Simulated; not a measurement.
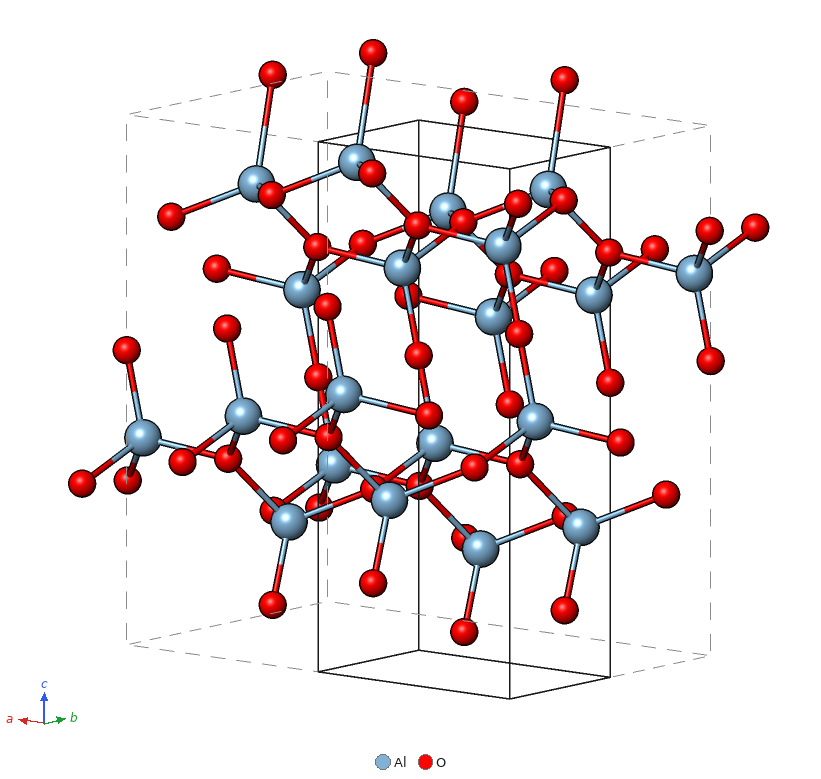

Ball-and-stick representation of a periodic structure, projected from a general direction. One conventional unit cell is drawn solid; the view covers 2×2×1 cells. Some atoms of the next cells are drawn as well.

Al$_{2}$O$_{3}$, space group Pm (No. 6), a = 4.63 Å, b = 3.00 Å, c = 10.11 Å, α = 90.00°, β = 90.00°, γ = 90.00°.

Calculation details: DFT r2SCAN, scalar-relativistic, plane waves, PAW; a cutoff energy of 500 eV, k-points about 0.30 Å⁻¹ apart, Gaussian smearing of 0.05 eV, no spin polarisation.

> Classify it as metallic or gapped, with the value.

A semiconductor at this level, with a gap of 1.75 eV on the k-mesh (the true edges may lie between mesh points, so the gap can be somewhat smaller).

> What is the computed pressure?

The computed pressure is -4.5 GPa (stretched: it would shrink). The stress isn't hydrostatic: its largest component is 13.5 GPa in size.

The cell started as a structure listed in the Materials Project. The crystal was then opened or pressed together across a cut. It was run through an electronic-structure code as a DFT input.

At this level of theory the run's own cell isn't at rest (stretched, at -5 GPa and forces up to 4.7 eV/Å), so its distances can differ from those at equilibrium, the more so the softer the solid.

Time and hardware: the r2SCAN single point behind this (10 atoms in its input) took 17 s of wall time on 2 threads of Arm Neoverse V2, with a peak memory of 0.61 GiB. Launch command: `dft run input.yaml --threads 2 --pin off --max-ram 5120MiB --backend cpu --events-out ev --progress --plain --runs-dir out`. The host was shared with other jobs. The program was a development build.
